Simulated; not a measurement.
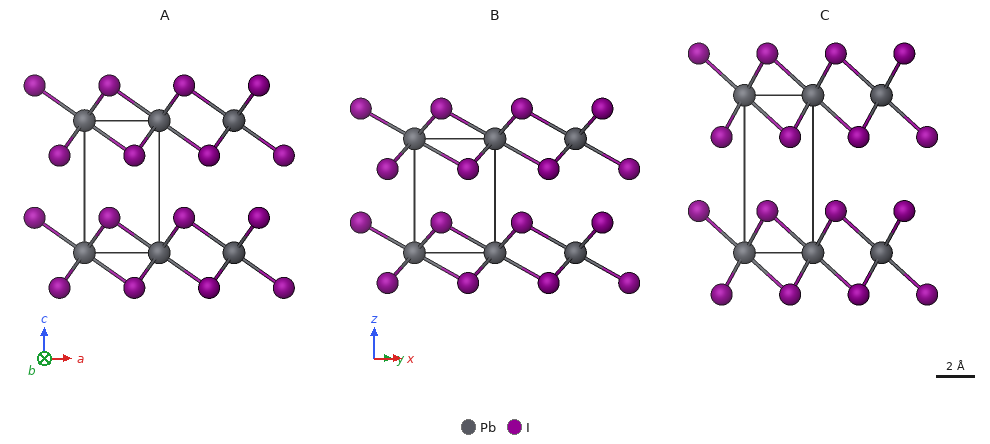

Energy scan for a crystal of PbI$_{2}$ (P-3m1), in which the ratio of the cell's length along z to its lengths across, counted as 1 for the reference, is changed at fixed volume (a c/a path), with the atoms kept at their fractional coordinates. x, y and z are the Cartesian axes of the input. Style: ball-and-stick. Shown: the cell of the calculation, repeated 2 × 2 × 1 with one cell outlined, along the b axis.

Theory: DFT LDA, scalar-relativistic, plane waves, PAW. (plane-wave cutoff 420 eV; k-point mesh 9 × 9 × 6; occupations gaussian; smearing width 0.05 eV; no spin polarisation). Energies (free energies at the smearing named) are counted from the cell as listed in its source, which wasn't relaxed.

> Rank the frames from lowest to highest energy.

Lowest first: A (the relative ratio 1.00, 0.0 meV/atom), B (the relative ratio 0.80, 47.5 meV/atom), C (the relative ratio 1.30, 91.8 meV/atom). Over the whole scan: the lowest computed point lies at the relative ratio 1.00 (0.0 meV/atom). At the ends of the scan the energy is 47.5 meV/atom (0.80) and 91.8 meV/atom (1.30). The unrelaxed reference is under a pressure of −1.1 GPa. The distortion keeps the space group P-3m1. At the relative ratio 1.30 the cell of the drawing goes a 4.555 → 4.174 Å, b 4.555 → 4.174 Å, c 6.977 → 8.311 Å.

Time and hardware: 9 of the runs behind this (LDA single point; inputs of 3 atoms) needed 5.2 to 5.8 s of wall time each (median 5.5 s), on one thread (processor not recorded). Launch command: `dft run input.yaml --threads 1 --pin off --max-ram 1228MiB --backend cpu --events-out ev --progress --plain --runs-dir out`. The program was a development build.
